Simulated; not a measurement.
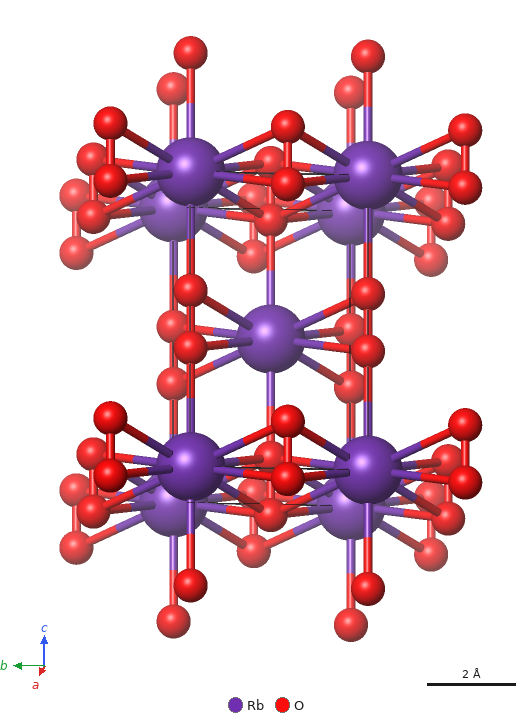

Structure drawing (ball-and-stick), viewed from a general direction. One conventional unit cell is outlined, and atoms on its boundary appear in each equivalent place. Some neighbours outside the box are added.

Contacts drawn as bonds: O–O up to 1.53 Å, O–Rb up to 3.51 Å (cut-off distances).

The composition is RbO$_{2}$.

What are the neighbours of Rb?

Answer. Ten O at about 2.8 to 3.0 Å.

What does the coordination shell of O look like?

Answer. Each O has five Rb and one O (about 2.8 to 3.0 Å to Rb, 1.3 Å to O).

How do the bonded atoms link up through the crystal?

Answer. With all bonds counted the structure is a three-dimensional framework. Leaving out the bonds to Rb, what remains is separate O2 groups.

The structure comes from a structure listed in the Materials Project. Earlier steps of the study may have refined or changed the cell and positions. A calculation with the program used it as input.

Run time: a run of the PBEsol single point behind this (3 atoms in its input) took 4.6 s of wall time on one thread (processor not recorded). The program was a development build.
